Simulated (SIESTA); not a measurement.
# SnO: 7 runs along one coordinate

System: SnO (P4/nmm, 4 atoms in the cell).
Method: Kohn-Sham DFT of a periodic cell, PBEsol, PseudoDojo 0.4 standard, converted to PSML, no spin polarisation (SIESTA 5.4.2).

The 7 runs differ only in the geometry, by an even scaling of the cell at fixed fractional positions. The structure derives from a Materials Project entry.

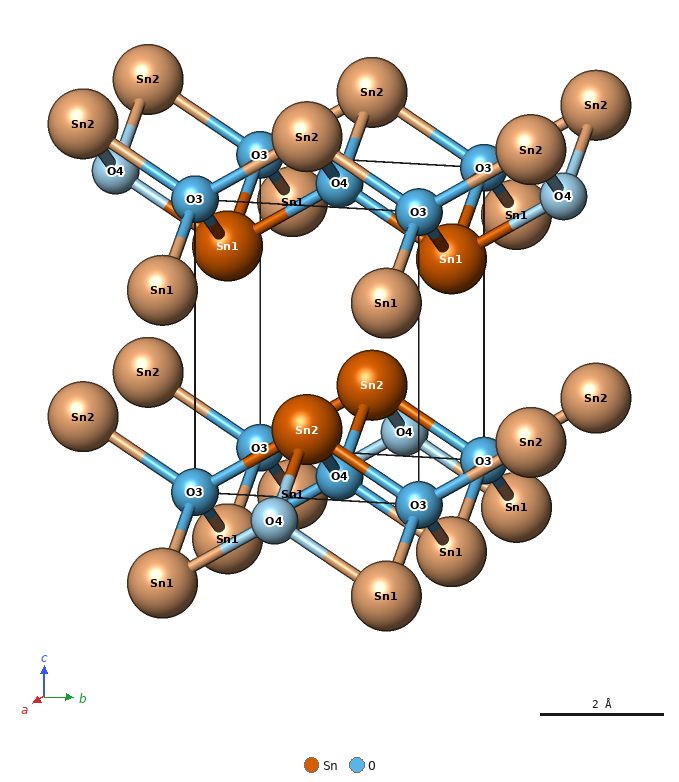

Figure 1. The structure of run 4 (ball-and-stick view of the cell of the calculation, seen slightly off an axis; neighbours outside the cell are drawn fainter; atoms are numbered from 1 in the order of the input). An atom can appear more than once, as a periodic image.

### Input of run 4
```
SystemName                      SnO
SystemLabel                     SnO
NumberOfSpecies                 2
NumberOfAtoms                   4
%block ChemicalSpeciesLabel
  1  50 Sn
  2   8 O
%endblock ChemicalSpeciesLabel

LatticeConstant                 1.0 Ang
%block LatticeVectors
     3.8136952200     0.0000000000     0.0000000000
     0.0000000000     3.8136952200     0.0000000000
     0.0000000000     0.0000000000     4.8869133000
%endblock LatticeVectors
AtomicCoordinatesFormat         Fractional
%block AtomicCoordinatesAndAtomicSpecies
     0.5000000000     0.0000000000     0.7646261400  1  Sn
     0.0000000000     0.5000000000     0.2353738600  1  Sn
     0.0000000000     0.0000000000     0.0000000000  2  O
     0.5000000000     0.5000000000     0.0000000000  2  O
%endblock AtomicCoordinatesAndAtomicSpecies

%block kgrid.MonkhorstPack
    7   0   0  0.0
    0   7   0  0.0
    0   0   6  0.0
%endblock kgrid.MonkhorstPack
XC.Functional                   GGA
XC.Authors                      PBEsol
PAO.BasisSize                   DZP
PAO.EnergyShift                 0.003 Ry
Mesh.Cutoff                     800 Ry
OccupationFunction              FD
ElectronicTemperature           0.05 eV
MaxSCFIterations                120
SCF.MustConverge                false
SCF.Mixer.Method                Pulay
SCF.Mixer.Weight                0.25
SCF.Mixer.History               8
SCF.DM.Tolerance                5.0e-05
SCF.H.Tolerance                 1.0e-03 eV
WriteForces                     true
Charge.Mulliken                 end
%block PAO.Basis
  Sn 4
  n=5 0 2
    6.406 0.000
  n=5 1 2
    8.599 0.000
  n=4 2 2
    3.767 0.000
  n=5 2 1
    8.599
%endblock PAO.Basis
```

Command:
```bash
siesta < SnO.fdf > SnO.out 2>&1
```

Lattice vectors (Å) and fractional positions of run 4:
```
   3.813695    0.000000    0.000000
   0.000000    3.813695    0.000000
   0.000000    0.000000    4.886913
Sn  0.500000  0.000000  0.764626
Sn  0.000000  0.500000  0.235374
O   0.000000  0.000000  0.000000
O   0.500000  0.500000  0.000000
```

Run 6 differs from it as follows:
```diff
-     3.8136952200     0.0000000000     0.0000000000
-     0.0000000000     3.8136952200     0.0000000000
-     0.0000000000     0.0000000000     4.8869133000
+     3.8638811754     0.0000000000     0.0000000000
+     0.0000000000     3.8638811754     0.0000000000
+     0.0000000000     0.0000000000     4.9512221655
```

### Results, with one run withheld

```csv
run,volume per atom (Å³),"free energy per atom, from the lowest run given (meV)",pressure (GPa),gap on the mesh (eV)
1,16.703,43.05,9.92,0.13
2,17.058,24.17,7.19,0.21
3,17.414,11.09,4.66,0.29
4,17.769,3.25,2.46,0.36
5,18.125,0.00,0.48,0.42
6,18.480,?,?,?
7,18.835,5.95,−2.93,0.54
```

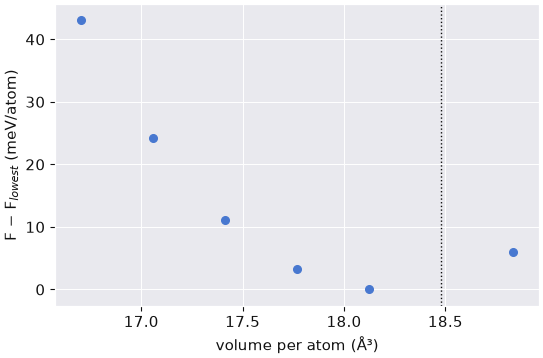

Figure 2. Free energy per atom of the runs given; the dotted line marks run 6.

Fit the runs given and predict run 6.

A cubic polynomial in V^(−2/3) (the Birch–Murnaghan form), fitted to the 6 runs given, misses them by at most 0.03 meV per atom. With x = V^(−2/3) − 0.14764 Å⁻², it reads F = 5.761 + 3707.3 x + 5.8917e+05 x² + 5.4031e+05 x³ (meV per atom). At run 6 it gives 1.08 meV per atom, and the run itself gives 1.07. The slope of the fit gives a pressure −dF/dV of −1.36 GPa there, and the run prints −1.40 GPa. The fit has its minimum at 18.209 Å³ per atom, where V d²F/dV² gives 95.4 GPa. Cell shape and fractional positions are held, so this is the stiffness under even scaling; the relaxed bulk modulus wasn't computed and can be far lower in a crystal of layers, chains or molecules like this one. The gap on the mesh goes, without turning, from 0.13 eV in run 1 to 0.54 eV in run 7; run 6 has 0.48 eV. These are gaps of this functional on this mesh, which can miss the band edges; they aren't the measured gap.

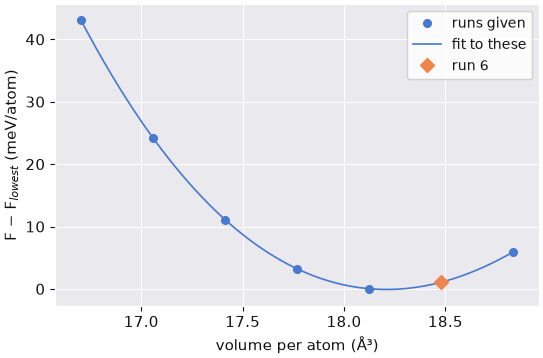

Figure 3. The fit and the withheld run.

### Some lines of the output (run 6)
```
[...]
outcell: Cell volume (Ang**3)        :     73.9197
stepf: Fermi-Dirac step function
siesta: Etot    =     -5169.926222
siesta: FreeEng =     -5169.926222
        iscf     Eharris(eV)        E_KS(eV)     FreeEng(eV)     dDmax    Ef(eV) dHmax(eV)
siesta: E_KS(eV) =            -5176.1089
siesta: E_KS - E_eggbox =     -5176.1089
siesta: Etot    =     -5176.108948
siesta: FreeEng =     -5176.109112
siesta:         Fermi =      -4.446646
siesta: Cell volume =         73.919656 Ang**3
    Orbital volume contribution        =           3.484578 eV
```

Notes: Points of doubt noted for this run: mulliken charges of long orbitals. With a small basis of atomic orbitals these values can differ much from converged plane-wave results.

Time and hardware: 7 timed runs behind this (PBEsol single point; inputs of 4 atoms) took 90 s to 1.8 min of wall time each (median 99 s), on one thread of Arm Neoverse V2. Launch command of the longest: `siesta SnO.fdf > SnO.out 2>&1`. The hosts were shared with other jobs, which can slow a run.
